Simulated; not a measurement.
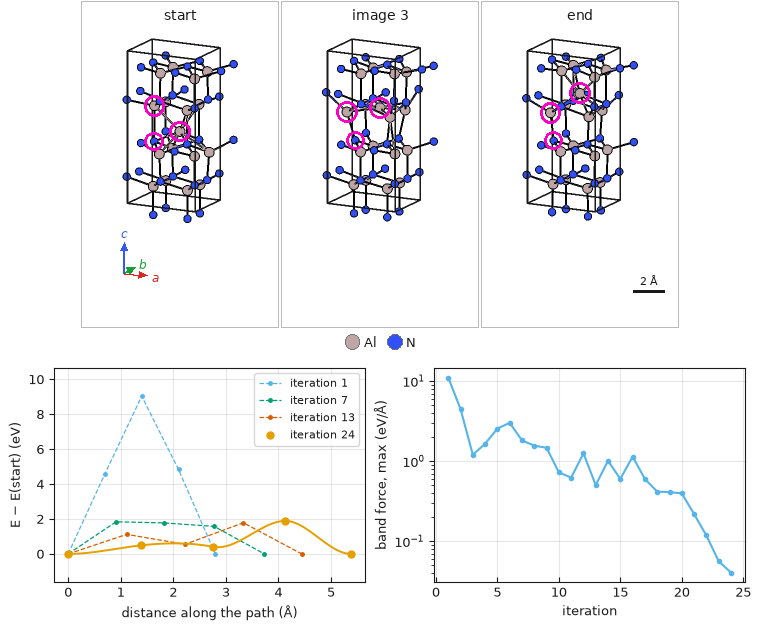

NEB run on a defect cell of composition Al17N16 (33 atoms in the cell). Images are numbered from 0 (start) to 4 (end). The plot follows the band through its iterations. The picture is a ball-and-stick view of the simulation cell (origin moved), seen slightly off an axis. The atoms that move most are ringed. Bonds to atoms that aren't drawn are left out.

Level of theory: DFT PBE, scalar-relativistic, plane waves, PAW. Settings: plane-wave cutoff 420 eV; k-point mesh 2 × 2 × 2; Gaussian smearing 0.02 eV; 3 movable images; climbing image.

> Did the band converge, and can the barrier be trusted?

The run is converged, with reservations. The band converged in 24 iterations. The largest component of the band force went from 11 to 0.041 eV/Å. The climbing image converged on the top of the path. Its curvatures weren't checked. The first iteration put the highest image at 9.04 eV. The barrier is about 1.89 eV in both directions, with image 3 at the top; the ends have the same energy. The profile has 2 maxima (images 1, 3) with a dip at image 2 (+0.41 eV), so the process runs in steps.

Limits of the set-up: the cell has an odd number of electrons but was run without spin polarisation; the k-point mesh may be coarse for a cell with partly filled bands; the periodic images lie only 6.3 Å apart, so the values are limited by the cell's size.

The run took 7.4 min on 4 threads of Arm Neoverse V1, on a shared host, peak memory 1.7 GiB.
